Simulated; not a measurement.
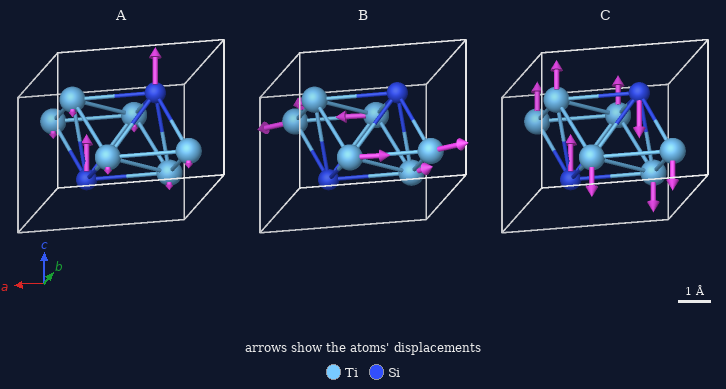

Modes of crystalline Ti3Si, space group P6₃/mmc (No. 194), at the zone centre (one member of each degenerate set). The pink arrows are the displacements of the atoms (eigenvector over the root of the mass), of arbitrary overall length and sign. A ball-and-stick model of the cell of the calculation, seen from a free direction.

These are results of an electronic-structure code, DFT LDA, scalar-relativistic, plane waves, PAW, not measurements.

The frequencies depend somewhat on the k-mesh and the smearing.

**Which are infrared-active and which Raman-active?**

A is A₂u, infrared-active by symmetry (303 cm⁻¹). B is E₂g, Raman-active by symmetry (77 cm⁻¹). C is B₁g, silent by symmetry (neither infrared- nor Raman-active) (203 cm⁻¹). The crystal has a centre of inversion, so no mode is both. In a metal the free carriers screen the infrared response.

Timing: a run of the LDA phonon calculation behind this took 3.3 min (wall time) on 2 threads of Arm Neoverse V1, with a peak memory of 2.2 GiB. The host was shared, and the program was a development build.
